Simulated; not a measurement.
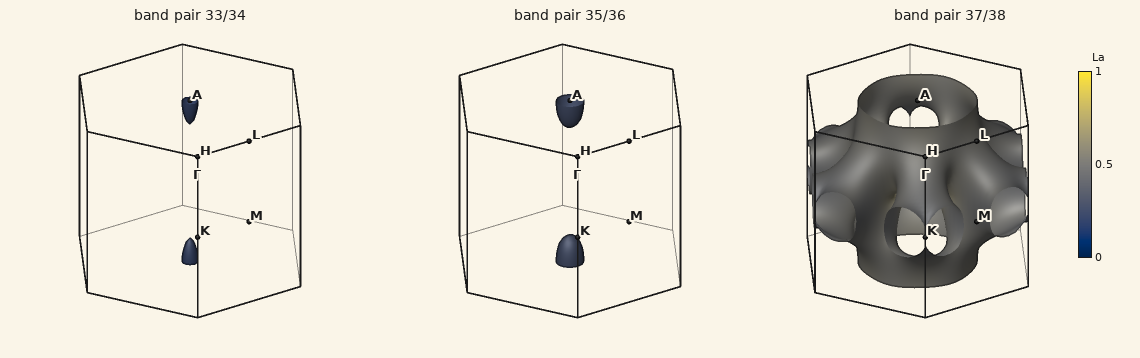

Fermi surface of LaGa$_{2}$ (space group P6/mmm, No. 191), coloured by the weight of the states on La (Voronoi cells).

The calculation used an electronic-structure code, DFT PBE, spin-orbit coupling, plane waves, PAW; levels and slopes on a dense k mesh at the converged density. Non-magnetic. With an inversion centre and no moment every band is doubly degenerate; a pair is shown and named once. The levels come from a k mesh of 24×24×18 points. Unrelaxed database geometry.

Q: On which elements do the states at the Fermi level lie?

A: Band pair 33/34: Ga (77 %) and La (23 %). Band pair 35/36: Ga (71 %) and La (29 %). Band pair 37/38: La (51 %) and Ga (49 %).

The run behind this (3 atoms in its input) took 12 min of wall time on one thread of Arm Neoverse V1, with a peak memory of 1.9 GiB. The host was shared, so the time is rough. The program was a development build.
